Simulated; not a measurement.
System: rocksalt CsI, space group Fm-3m (No. 225), 2 atoms in the primitive cell, relaxed with r2SCAN.

```cif
data_structure
_symmetry_space_group_name_H-M 'P 1'
_symmetry_Int_Tables_number 1
_cell_length_a 5.5052
_cell_length_b 5.5052
_cell_length_c 5.5052
_cell_angle_alpha 60.000
_cell_angle_beta 60.000
_cell_angle_gamma 60.000
_cell_volume 117.98
loop_
_atom_site_label
_atom_site_type_symbol
_atom_site_fract_x
_atom_site_fract_y
_atom_site_fract_z
_atom_site_occupancy
Cs1 Cs 0.00000 0.00000 0.00000 1
I1 I 0.50000 0.50000 0.50000 1
```

Level of theory: PBE, built-in PAW set, no spin polarisation, no spin-orbit coupling, 6×6×6 k mesh, 420 eV cutoff, Fermi-Dirac smearing of 0.02 eV.

What does the calculation give for the electronic structure?

There is a gap; over the k points computed it is 3.93 eV (direct to within 0.02 eV). Within the window shown, the tallest peak of the filled states lies 6.7 eV under the valence-band top, at about 10 states per eV and cell.

Spin-orbit coupling is left out, which matters for Cs and I. LDA, GGA and most meta-GGA functionals understate gaps. The usual form of CsI is CsCl-type.

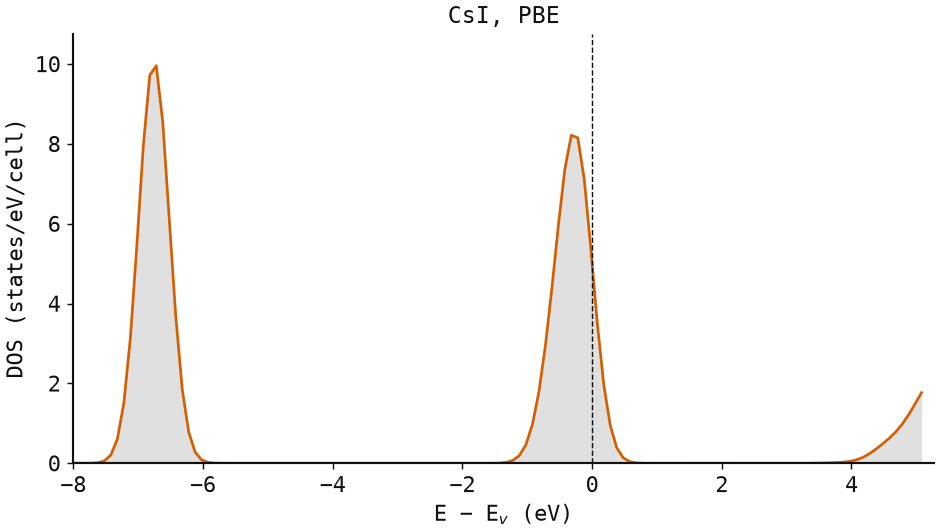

Density of states. Energies are counted from the top of the valence band. The DOS curve is built from the levels of the k mesh with Gaussians 0.55 eV wide, which also blur the band edges; ripples of that width can come from the mesh.

Cost: the PBE band structure behind this (2 atoms in its input) took 1.7 s (wall time) on 2 threads of AMD EPYC 7R13 (Zen 3). The command was `dft run input.yaml --threads 2 --pin off --max-ram 20275MiB --backend cpu --events-out ev --progress --plain --runs-dir out`. The host was shared, and the program was a development build.
